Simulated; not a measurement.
Run report: AlNi3, geometry relaxation (part 1 of 3)

The run: geometry relaxation of AlNi3 (interface cell, 16 atoms in the cell). Method and program: DFT PBE, scalar-relativistic, plane waves, PAW, spin-polarised.

The structure derives from a Materials Project entry. It belongs to a series of runs on one base structure; here: antiphase boundary on (0 0 1), shift by [0.5, 0.5, 0] of the cube. Figures and captions count atoms from 1; the log counts them from 0 in places.

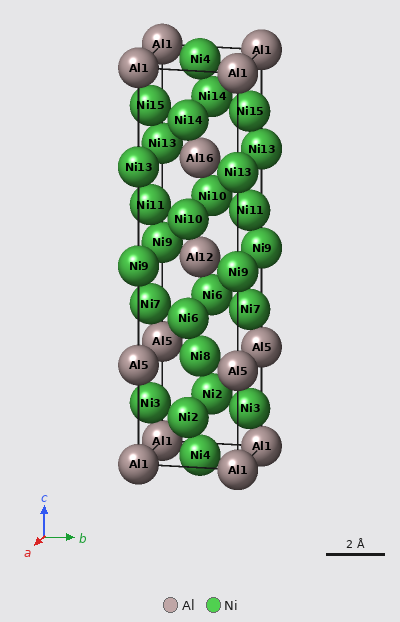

**Figure 1.** The input geometry (spheres-only view of the cell of the calculation, seen slightly off an axis; atoms are numbered from 1 in the order of the input).

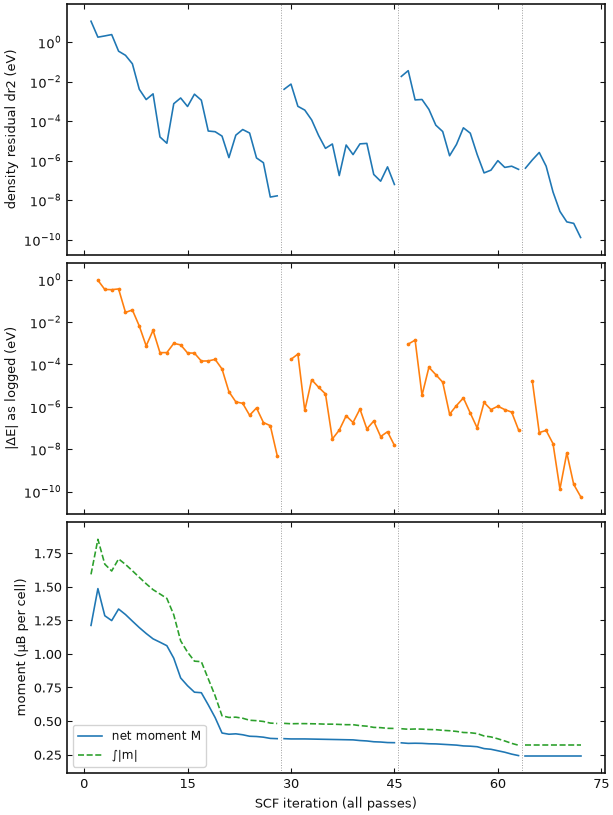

**Figure 2.** Convergence of the self-consistent field: density residual dr2, size of the energy change and magnetic moment against the SCF iteration. The dotted lines part the SCF passes of the relaxation: geometry steps, rejected trials and re-solves on a re-selected basis. The passes take 28, 17, 18 and 9 iterations. The net moment goes from 1.2 to 0.2 μB per cell.

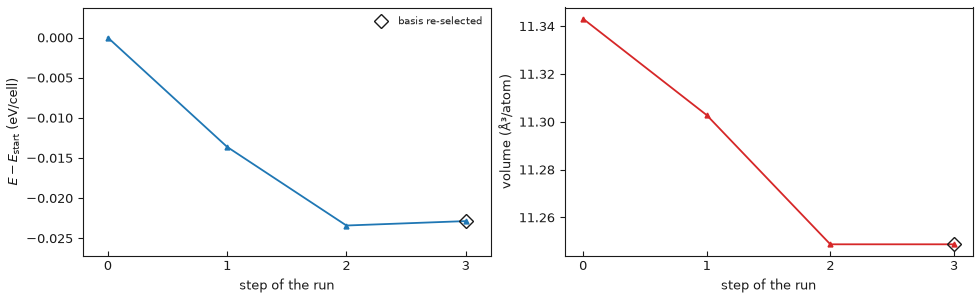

**Figure 3.** Progress of the relaxation, step by step (the first geometry is step 0 here and step 1 in the log).

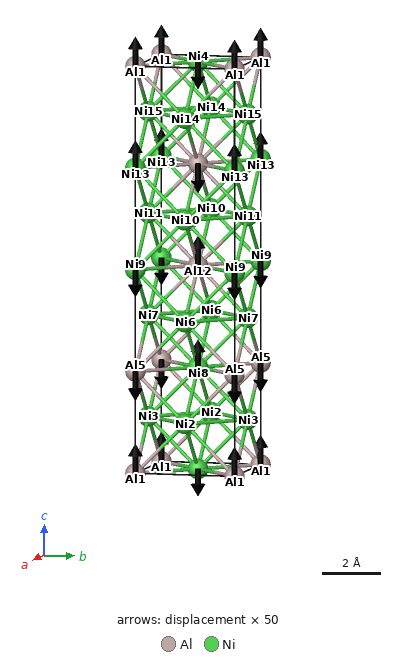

**Figure 4.** The starting structure with the displacements (without the part carried along by the change of the cell) as black arrows, magnified 50 times (ball-and-stick view of the cell of the calculation, seen slightly off an axis). The energy falls by 23.4 meV per cell of the calculation in 2 geometry steps. Largest force component: 0.17 eV/Å at the start, 0.0032 eV/Å at the end. The pressure goes from 0.28 to 1.81 GPa. The largest moves relative to the cell, 0.021 Å, are those of Al1, Al5, Al12 and Al16. Largest moves by element: Al 0.021 Å, Ni 0.019 Å. The drawn cell changes as follows: a = b stay at 3.567 Å, c 14.267 → 14.148 Å (−0.8 %); the volume changes by −0.8 %. Among the contacts that change: Al1–Ni2 2.522 → 2.497 Å, Ni13–Ni14 2.522 → 2.498 Å, Al1–Ni14 2.522 → 2.526 Å. A last SCF at the same geometry on a re-selected plane-wave basis shifts the energy by +0.5 meV per cell of the calculation. (Atoms are counted from 1 in the order of the input.)

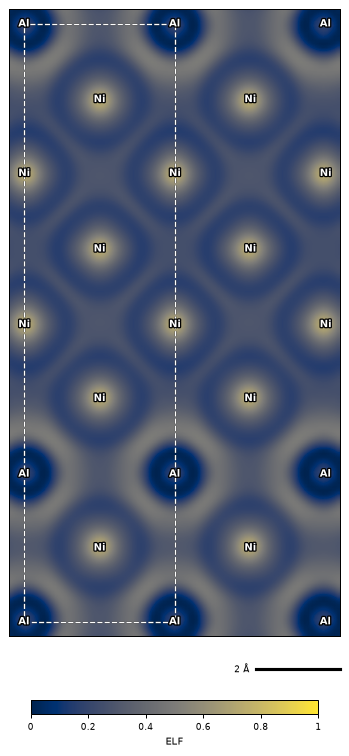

**Figure 5.** Electron localisation function on the (010) plane of the calculation cell. Atoms in the plane: Al and Ni. Al–Ni (2.50 Å): the ELF is about 0.35 at the midpoint, as expected for nearly free electrons, as in a simple metal. Ni–Ni (2.50 Å): the ELF is about 0.25 at the midpoint (no localised pair between them). The strong features right at Ni lie inside the PAW spheres (semicore, d or f shells) and say nothing about bonding. The fields are those of the smooth PAW valence density.

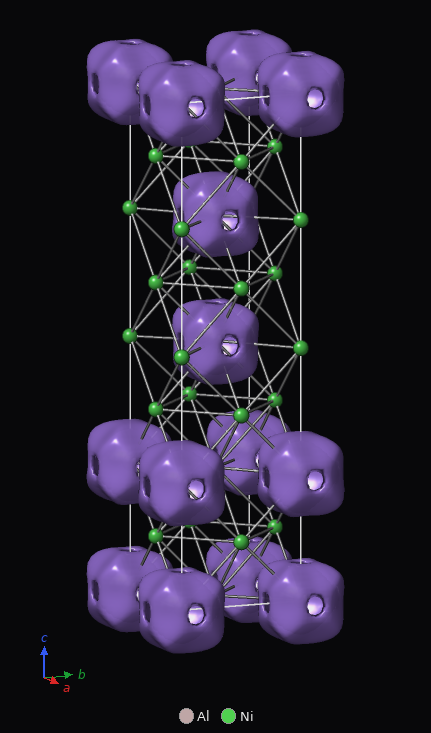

**Figure 6.** Isosurface of the electron localisation function at 0.45 (purple), seen slightly off an axis. Core shells and regions of very low density are left out. Sticks mark near contacts. The outline is the calculation cell. Values along some short contacts: Al–Ni (2.50 Å): the ELF is about 0.35 at the midpoint (nearly free electrons, as in a simple metal). Ni–Ni (2.50 Å): the ELF is about 0.25 at the midpoint (no localised pair between them).

The input and output of the run follow.

### Input
```yaml
crystal:
  lattice:
    - [3.5666788375, 0.0, 0.0]
    - [0.0, 3.5666788375, 0.0]
    - [0.0, 0.0, 14.2667153499]
  atoms:
    - { symbol: Al, position: [0.0, 0.0, 0.0] }
    - { symbol: Ni, position: [0.0, 0.5, 0.125], spin: 0.3 }
    - { symbol: Ni, position: [0.5, 0.0, 0.125], spin: 0.3 }
    - { symbol: Ni, position: [0.5, 0.5, 0.0], spin: 0.3 }
    - { symbol: Al, position: [0.0, 0.0, 0.25] }
    - { symbol: Ni, position: [0.0, 0.5, 0.375], spin: 0.3 }
    - { symbol: Ni, position: [0.5, 0.0, 0.375], spin: 0.3 }
    - { symbol: Ni, position: [0.5, 0.5, 0.25], spin: 0.3 }
    - { symbol: Ni, position: [0.0, 0.0, 0.5], spin: 0.3 }
    - { symbol: Ni, position: [0.0, 0.5, 0.625], spin: 0.3 }
    - { symbol: Ni, position: [0.5, 0.0, 0.625], spin: 0.3 }
    - { symbol: Al, position: [0.5, 0.5, 0.5] }
    - { symbol: Ni, position: [0.0, 0.0, 0.75], spin: 0.3 }
    - { symbol: Ni, position: [0.0, 0.5, 0.875], spin: 0.3 }
    - { symbol: Ni, position: [0.5, 0.0, 0.875], spin: 0.3 }
    - { symbol: Al, position: [0.5, 0.5, 0.75] }
basis:
  ecutwfc: 420
kpoints:
  mp_grid: { grid: [10, 10, 3] }
hamiltonian:
  xc: pbe
scf:
  occupations: { method: gaussian, width: 0.1 }
  lower_state_search: "off"
output:
  forces: true
  stress: true
  eigenvalues: true
  populations: true
  write_density: true
  write_potential: true
  elf: true
  volumetric_format: npy
magnetization:
  spin_polarized: true
relax:
  adjacent_minimum: "off"
  f_tol: 0.02
  max_steps: 45
  cell: { fix: [a, b, alpha, beta, gamma], stress_tol: 0.1 }
```

Launch command:
```bash
dft run input.yaml --threads 4 --pin off --max-ram 12288MiB --backend cpu --events-out ev --progress --plain --runs-dir out
```

### Log
```
Engine: dft, aarch64-unknown-linux-gnu
Pseudopotentials: kind: paw
Pseudopotential: Al, paw, valence charge 3, recommended cutoff 420 eV (normal), Al.paw
Pseudopotential: Ni, paw, valence charge 18, recommended cutoff 420 eV (normal), Ni.paw
Functional definition: PBE
  parameter kappa = 0.804
  parameter beta = 0.06672455060314922
  exchange = pbe_x(kappa = kappa, mu = beta*pi^2/3)
  correlation = pbe_c(beta = beta)
Crystal: 16 atoms, lattice volume = 181.490 Å³
Basis set: ecut = 420 eV, 3515 PW (Γ), exchange–correlation on 48×48×192 points (8 copies of the dense FFT grid, shifted against one another)
Bands: 139, of which v1, the nominal top of the filled ones, is band 114 counted from 1 (113 counted from 0)
Symmetry: 32 space group operations
Space group: I4/mmm (ITA 139), of the structure as read, at distance tolerance 5.7e-5 Å
Magnetic group: BNS 139.531 (UNI 1191), of the structure as read, at distance tolerance 5.7e-5 Å
k-points: 42 of 300
Non-local potential: Al, projectors of the file, l = 0: 2, l = 1: 2, l = 2: 1
Non-local potential: Ni, projectors of the file, l = 0: 3, l = 1: 2, l = 2: 3, l = 3: 1
PAW form: soft (Blöchl's): semilocal exchange-correlation on the pseudo side does not see the compensation charge
PAW one-centre angular grid: Al, 110 points (default); XC on 64 Gauss nodes
PAW one-centre angular grid: Ni, 590 points (default); XC on 64 Gauss nodes
Initial density: superposition of atomic densities (chi_scale 0.1, normalization cell)
Starting moments: Σ|m| = 3.6 μB on 12 of 16 sites
Initial wavefunctions: pseudopotential atomic-orbital guess
Functional: x = pbe(κ = 0.804, μ = 0.2195149727645171), c = pbe(β = 0.06672455060314922)
SCF iter   1: F=—  HF=-72235.253110 eV  |F-HF|=—  |Δ(HF+E_count)|=         —  Δρ=6.06e-2 (↑2.71e-2 ↓6.06e-2)  dr2=1.15e1  dr2_m=5.94e-1  M=1.211 μB ∫|m|=1.591 μB  β_m=0.30  ethr=3.10e-3  ⟨swp⟩=5.1  Hψ=38844  notcnv=0  defer=301
preconditioner: auto → Kerker (q_TF=auto, 2.834 Å⁻¹)  [metal: Δε(μ)=0.001 eV  Ē_g=7.454 eV  σ=0.100 eV  W_gap=0.00  n_scr=84 (ndim 8)  ℏωp=31.7 eV  f_vac=0.000  D(μ)=13.33/eV (n_scr^D=148)]
spin=Collinear: Kerker preconditioning applied to the charge; magnetization (m = ρ↑ − ρ↓) channel mixes plain (no charge-response kernel on spin).
SCF iter   2: F=—  HF=-72234.307832 eV  |F-HF|=—  |Δ(HF+E_count)|=   9.45e-1  Δρ=1.86e-2 (↑1.49e-2 ↓1.86e-2)  dr2=1.79e0  dr2_m=1.85e-1  M=1.485 μB ∫|m|=1.852 μB  β_m=0.30  ethr=3.10e-3  ⟨swp⟩=2.4  Hψ=17701  notcnv=0  defer=1353
SCF iter   3: F=—  HF=-72233.959435 eV  |F-HF|=—  |Δ(HF+E_count)|=   3.48e-1  Δρ=2.07e-2 (↑1.11e-2 ↓2.07e-2)  dr2=2.07e0  dr2_m=1.53e-1  M=1.283 μB ∫|m|=1.667 μB  β_m=0.30  ethr=7.84e-4  ⟨swp⟩=2.0  Hψ=11201  notcnv=0  defer=1353
SCF iter   4: F=—  HF=-72233.619660 eV  |F-HF|=—  |Δ(HF+E_count)|=   3.40e-1  Δρ=2.17e-2 (↑1.55e-2 ↓2.17e-2)  dr2=2.42e0  dr2_m=9.76e-2  M=1.247 μB ∫|m|=1.616 μB  β_m=0.30  ethr=7.84e-4  ⟨swp⟩=2.2  Hψ=15888  notcnv=0  defer=1353
SCF iter   5: F=—  HF=-72233.251285 eV  |F-HF|=—  |Δ(HF+E_count)|=   3.68e-1  Δρ=1.29e-2 (↑1.29e-2 ↓6.31e-3)  dr2=3.49e-1  dr2_m=3.01e-2  M=1.333 μB ∫|m|=1.706 μB  β_m=0.30  ethr=7.84e-4  ⟨swp⟩=2.1  Hψ=15840  notcnv=0  defer=1320
SCF iter   6: F=—  HF=-72233.279976 eV  |F-HF|=—  |Δ(HF+E_count)|=   2.87e-2  Δρ=1.05e-2 (↑1.05e-2 ↓4.54e-3)  dr2=2.16e-1  dr2_m=1.98e-2  M=1.292 μB ∫|m|=1.665 μB  β_m=0.30  ethr=1.53e-4  ⟨swp⟩=1.8  Hψ=10630  notcnv=0  defer=1320
SCF iter   7: F=—  HF=-72233.317394 eV  |F-HF|=—  |Δ(HF+E_count)|=   3.74e-2  Δρ=7.03e-3 (↑7.03e-3 ↓2.01e-3)  dr2=8.04e-2  dr2_m=1.46e-2  M=1.243 μB ∫|m|=1.618 μB  β_m=0.30  ethr=9.49e-5  ⟨swp⟩=2.0  Hψ=10949  notcnv=0  defer=1320
SCF iter   8: F=—  HF=-72233.310834 eV  |F-HF|=—  |Δ(HF+E_count)|=   6.56e-3  Δρ=3.04e-3 (↑3.04e-3 ↓2.43e-3)  dr2=4.12e-3  dr2_m=1.14e-2  M=1.195 μB ∫|m|=1.569 μB  β_m=0.30  ethr=3.53e-5  ⟨swp⟩=2.6  Hψ=17419  notcnv=0  defer=1320
SCF iter   9: F=—  HF=-72233.310081 eV  |F-HF|=—  |Δ(HF+E_count)|=   7.53e-4  Δρ=2.98e-3 (↑1.88e-3 ↓2.98e-3)  dr2=1.24e-3  dr2_m=9.46e-3  M=1.151 μB ∫|m|=1.521 μB  β_m=0.30  ethr=1.81e-6  ⟨swp⟩=2.0  Hψ=15419  notcnv=0  defer=1320
SCF iter  10: F=—  HF=-72233.314168 eV  |F-HF|=—  |Δ(HF+E_count)|=   4.09e-3  Δρ=2.89e-3 (↑1.49e-3 ↓2.89e-3)  dr2=2.41e-3  dr2_m=7.88e-3  M=1.111 μB ∫|m|=1.477 μB  β_m=0.30  ethr=5.46e-7  ⟨swp⟩=2.2  Hψ=19833  notcnv=0  defer=1320
SCF iter  11: F=—  HF=-72233.314529 eV  |F-HF|=—  |Δ(HF+E_count)|=   3.61e-4  Δρ=1.91e-3 (↑1.83e-3 ↓1.91e-3)  dr2=1.58e-5  dr2_m=5.84e-3  M=1.086 μB ∫|m|=1.445 μB  β_m=0.30  ethr=5.46e-7  ⟨swp⟩=2.0  Hψ=13225  notcnv=0  defer=1320
Mixer restart at iter 11: flushing history
spin-set hold released at iteration 11 (site moments contracting): the magnetisation degrees of freedom join the quasi-Newton model from the next iteration; the mixer history was flushed
SCF iter  12: F=—  HF=-72233.314893 eV  |F-HF|=—  |Δ(HF+E_count)|=   3.64e-4  Δρ=1.69e-3 (↑1.65e-3 ↓1.69e-3)  dr2=7.61e-6  dr2_m=4.66e-3  M=1.060 μB ∫|m|=1.412 μB  β_m=0.27  ethr=6.92e-9  ⟨swp⟩=2.0  Hψ=17696  notcnv=0  defer=1320
SCF iter  13: F=—  HF=-72233.315881 eV  |F-HF|=—  |Δ(HF+E_count)|=   9.89e-4  Δρ=1.30e-3 (↑1.06e-3 ↓1.30e-3)  dr2=7.65e-4  dr2_m=2.18e-3  M=0.967 μB ∫|m|=1.290 μB  β_m=0.56  ethr=3.34e-9  ⟨swp⟩=3.1  Hψ=22676  notcnv=0  defer=1320
SCF iter  14: F=—  HF=-72233.316724 eV  |F-HF|=—  |Δ(HF+E_count)|=   8.42e-4  Δρ=6.59e-4 (↑6.59e-4 ↓5.93e-4)  dr2=1.49e-3  dr2_m=3.10e-4  M=0.820 μB ∫|m|=1.096 μB  β_m=0.78  ethr=3.34e-9  ⟨swp⟩=3.1  Hψ=25616  notcnv=0  defer=1320
SCF iter  15: F=—  HF=-72233.317074 eV  |F-HF|=—  |Δ(HF+E_count)|=   3.51e-4  Δρ=5.60e-4 (↑5.60e-4 ↓3.60e-4)  dr2=5.52e-4  dr2_m=1.94e-4  M=0.762 μB ∫|m|=1.012 μB  β_m=0.89  ethr=3.34e-9  ⟨swp⟩=3.2  Hψ=25355  notcnv=0  defer=1320
SCF iter  16: F=—  HF=-72233.317416 eV  |F-HF|=—  |Δ(HF+E_count)|=   3.42e-4  Δρ=9.19e-4 (↑5.96e-4 ↓9.19e-4)  dr2=2.32e-3  dr2_m=2.31e-4  M=0.714 μB ∫|m|=0.945 μB  β_m=0.39  ethr=3.34e-9  ⟨swp⟩=3.1  Hψ=26577  notcnv=0  defer=1320  recentre
SCF iter  17: F=—  HF=-72233.317271 eV  |F-HF|=—  |Δ(HF+E_count)|=   1.45e-4  Δρ=6.11e-4 (↑4.34e-4 ↓6.11e-4)  dr2=1.15e-3  dr2_m=1.20e-4  M=0.710 μB ∫|m|=0.941 μB  β_m=0.34  ethr=3.34e-9  ⟨swp⟩=3.1  Hψ=25623  notcnv=0  defer=1320
SCF iter  18: F=—  HF=-72233.317418 eV  |F-HF|=—  |Δ(HF+E_count)|=   1.47e-4  Δρ=2.54e-4 (↑1.87e-4 ↓2.54e-4)  dr2=3.16e-5  dr2_m=7.34e-5  M=0.620 μB ∫|m|=0.814 μB  β_m=0.73  ethr=3.34e-9  ⟨swp⟩=3.1  Hψ=23023  notcnv=0  defer=1320
SCF iter  19: F=—  HF=-72233.317591 eV  |F-HF|=—  |Δ(HF+E_count)|=   1.74e-4  Δρ=2.02e-4 (↑2.02e-4 ↓1.63e-4)  dr2=2.92e-5  dr2_m=4.96e-5  M=0.525 μB ∫|m|=0.687 μB  β_m=0.77  ethr=3.34e-9  ⟨swp⟩=2.9  Hψ=21485  notcnv=0  defer=1320
SCF iter  20: F=—  HF=-72233.317652 eV  |F-HF|=—  |Δ(HF+E_count)|=   6.11e-5  Δρ=1.40e-4 (↑1.40e-4 ↓6.74e-5)  dr2=1.75e-5  dr2_m=1.51e-5  M=0.410 μB ∫|m|=0.538 μB  β_m=0.93  ethr=3.34e-9  ⟨swp⟩=3.0  Hψ=22166  notcnv=0  defer=1320
SCF iter  21: F=—  HF=-72233.317658 eV  |F-HF|=—  |Δ(HF+E_count)|=   5.18e-6  Δρ=6.18e-5 (↑6.18e-5 ↓5.22e-5)  dr2=1.42e-6  dr2_m=4.20e-6  M=0.401 μB ∫|m|=0.526 μB  β_m=0.97  ethr=3.34e-9  ⟨swp⟩=2.0  Hψ=16060  notcnv=0  defer=1320
SCF iter  22: F=—  HF=-72233.317659 eV  |F-HF|=—  |Δ(HF+E_count)|=   1.72e-6  Δρ=7.75e-5 (↑3.02e-5 ↓7.75e-5)  dr2=1.95e-5  dr2_m=1.15e-6  M=0.404 μB ∫|m|=0.528 μB  β_m=0.97  ethr=6.22e-10  ⟨swp⟩=2.0  Hψ=20055  notcnv=0  defer=1320
SCF iter  23: F=—  HF=-72233.317661 eV  |F-HF|=—  |Δ(HF+E_count)|=   1.46e-6  Δρ=8.22e-5 (↑8.22e-5 ↓6.49e-5)  dr2=3.76e-5  dr2_m=6.50e-7  M=0.397 μB ∫|m|=0.520 μB  β_m=0.78  ethr=6.22e-10  ⟨swp⟩=2.0  Hψ=19755  notcnv=0  defer=1320
SCF iter  24: F=—  HF=-72233.317661 eV  |F-HF|=—  |Δ(HF+E_count)|=   4.00e-7  Δρ=6.90e-5 (↑6.90e-5 ↓4.96e-5)  dr2=2.50e-5  dr2_m=1.85e-7  M=0.386 μB ∫|m|=0.505 μB  β_m=0.70  ethr=6.22e-10  ⟨swp⟩=2.3  Hψ=18213  notcnv=0  defer=1320
SCF iter  25: F=—  HF=-72233.317660 eV  |F-HF|=—  |Δ(HF+E_count)|=   8.85e-7  Δρ=2.12e-5 (↑2.12e-5 ↓8.75e-6)  dr2=1.37e-6  dr2_m=9.14e-8  M=0.384 μB ∫|m|=0.502 μB  β_m=0.85  ethr=6.22e-10  ⟨swp⟩=2.0  Hψ=15241  notcnv=0  defer=1320
SCF iter  26: F=—  HF=-72233.317660 eV  |F-HF|=—  |Δ(HF+E_count)|=   1.82e-7  Δρ=1.36e-5 (↑1.36e-5 ↓1.17e-5)  dr2=7.87e-7  dr2_m=3.47e-8  M=0.379 μB ∫|m|=0.496 μB  β_m=0.75  ethr=6.02e-10  ⟨swp⟩=2.0  Hψ=14700  notcnv=0  defer=1320
iter 27 did not close the SCF: its close was put off for a magnetic moment that had not settled (scf_convergence_deferred on its scf_iter line)
SCF iter  27: F=-72233.317661 eV  HF=-72233.317661 eV  |F-HF|=1.15e-8  |Δ(HF+E_count)|=   1.29e-7  Δρ=2.68e-6 (↑2.68e-6 ↓1.30e-6)  dr2=1.43e-8  dr2_m=2.87e-9  M=0.370 μB ∫|m|=0.484 μB  β_m=0.83  ethr=4.39e-11  ⟨swp⟩=13.2  Hψ=90923  notcnv=0
SCF iter  28: F=-72233.317661 eV  HF=-72233.317661 eV  |F-HF|=1.56e-8  |Δ(HF+E_count)|=   5.01e-9  Δρ=1.44e-6 (↑1.44e-6 ↓1.40e-6)  dr2=1.65e-8  dr2_m=1.94e-10  M=0.368 μB ∫|m|=0.481 μB  ethr=6.26e-12  ⟨swp⟩=5.2  Hψ=64737  notcnv=0
SCF 1 converged in 28 iterations: F = -72233.317661 eV  dr2 = 1.65e-8
  greatest PAW one-centre occupation: 1.001 electrons in one spin orbital (limit 2), on the Ni atom at site 14 (counted from 0), in its partial waves of l = 1
relax step   1: F+E_penalty+E_count = -72233.31766061 eV  Δ(F+E_penalty+E_count) = +0.000e0 eV  max|allowed force component| = 1.738e-1 eV/Å  Δτ_max = 0.0000 Å  P = +0.283 GPa  Ω = 181.490 Å³  fix = [a, b, alpha, beta, gamma]  reactions: a +1.409, b +1.409 GPa  (28 SCF iters, dr2 threshold 1.00e-7 eV, accepted)
Crystal: 16 atoms, lattice volume = 180.845 Å³
Initial density: handed on by an earlier stage of this run
Starting moments: Σ|m| = 3.6 μB on 12 of 16 sites; this step starts from the density that it was given
Initial wavefunctions: those handed on with the density
iter 1 solved again at ethr=1.85e-6 eV; its pass at ethr=3.10e-3 eV (dr2=4.21e-3 eV) is discarded
```

Time and hardware: a run of the PBE cell relaxation behind this (16 atoms in its input) needed 6.5 min of wall time on 4 threads of Arm Neoverse V1, with a peak memory of 1.8 GiB. The host was shared, and the program was a development build.
